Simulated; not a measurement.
```
CELL_PARAMETERS angstrom
5.63743 0.00000 0.00000
0.00000 5.57268 0.00000
-0.05173 0.00000 5.57405
ATOMIC_POSITIONS crystal
Hg 0.50000 0.50000 0.00000
Hg 0.50000 0.00000 0.50000
Pd 0.00000 0.50000 0.50000
Pd 0.00000 0.00000 0.00000
F 0.15347 0.17179 0.67581
F 0.84653 0.67179 0.82419
F 0.32916 0.84563 0.14636
F 0.67084 0.34563 0.35364
F 0.84653 0.82821 0.32419
F 0.15347 0.32821 0.17581
F 0.67084 0.15437 0.85364
F 0.32916 0.65437 0.64636
```

Space group P2_1/c; the calculation finds a residual pressure of about −5 GPa at this fixed cell; spin-polarised. Net moment 4.0 μB in the 12-atom cell of the calculation; not all magnetic orders were tried. The cell comes from a database of computed structures, not from a measurement.

Computed with an electronic-structure code, DFT r2SCAN, scalar-relativistic, plane waves, PAW.

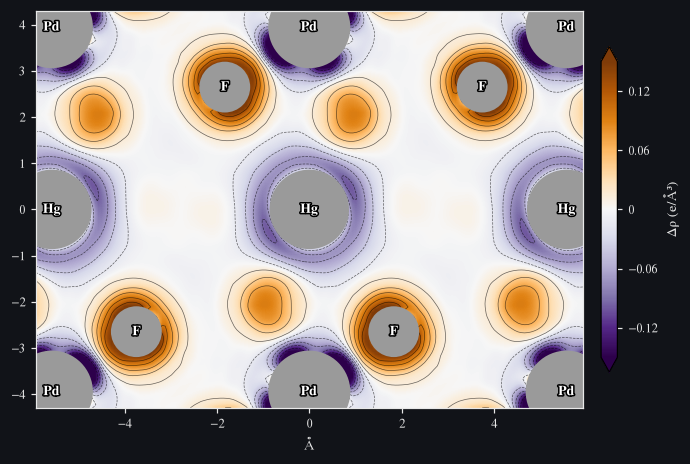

HgPdF$_{4}$. Deformation density (self-consistent density less superposed neutral spherical atoms): a map on the (101̄) plane of the conventional cell, with grey discs over the atomic cores. Cores are masked to 0.9 Å (Hg), 0.9 Å (Pd) and 0.6 Å (F).

The plotted fields are those of the smooth pseudo-waves, so they aren't physical inside the PAW spheres.

Read the map: where is density gained and where lost?

Answer. F–Pd (2.20 Å): Δρ is −0.09 e/Å³ at the midpoint (close to a masked core, so read it with care).
- F–Hg (2.31 Å): Δρ is −0.05 e/Å³ at the midpoint, so little or no bond charge builds up halfway (this contact isn't in the plane drawn).
- Over the whole cell, outside the masked cores, the largest gain lies at the edge of the masked core of F, and the largest loss lies at the edge of the masked core of Pd.
- The rearranged charge, half the integral of |Δρ|, is about 0.29 e an atom.
- Bader charges: Hg +1.36, Pd +1.34 and F −0.68 e.

Metal or insulator at this level?

Answer. It is gapped, with a Kohn–Sham gap of 0.90 eV at the computed k-points.

The run took 5.4 min on 4 threads of Arm Neoverse N1, with other jobs on the host, peak memory 2.3 GiB.
